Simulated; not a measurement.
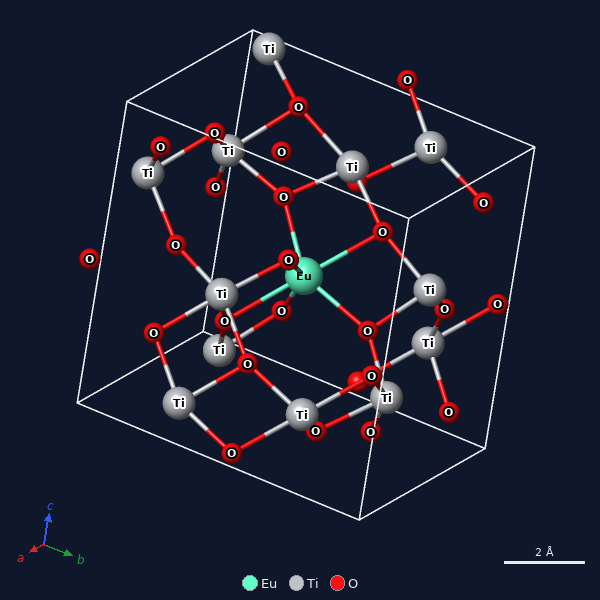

The figure gives a ball-and-stick picture of the atoms, viewed slightly off an axis. Lines trace the edges of the supercell. The host is TiO2, in a cell of 30 sites, and the cell is neutral.

Name the defect and give its surroundings.

Answer. Europium on a titanium site (a substitutional impurity). It is bonded to six O at about 2.2 to 2.3 Å. Not all metal-metal contacts are counted.

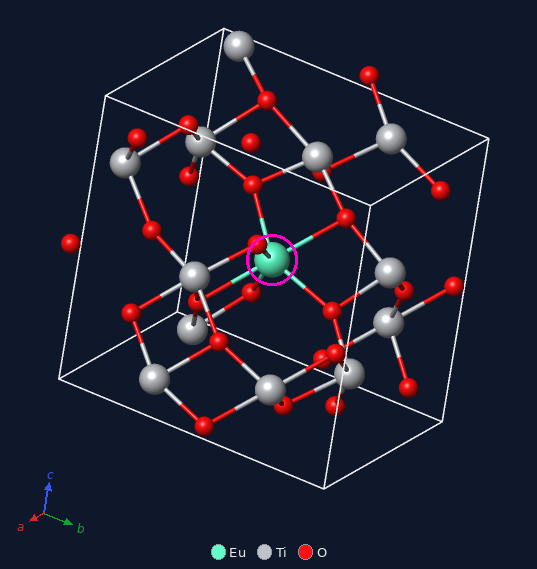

The same cell with a ring at the defect's site.

The atoms were relaxed in the host's cell with DFT PBE+U, scalar-relativistic, plane waves, PAW.

Timing: the PBE+U relaxation behind this (30 atoms in its input) took 8.6 min (wall time) on 8 threads of Arm Neoverse V1, with a peak memory of 2.2 GiB. The machine was shared, so the time is rough. The program was a development build.
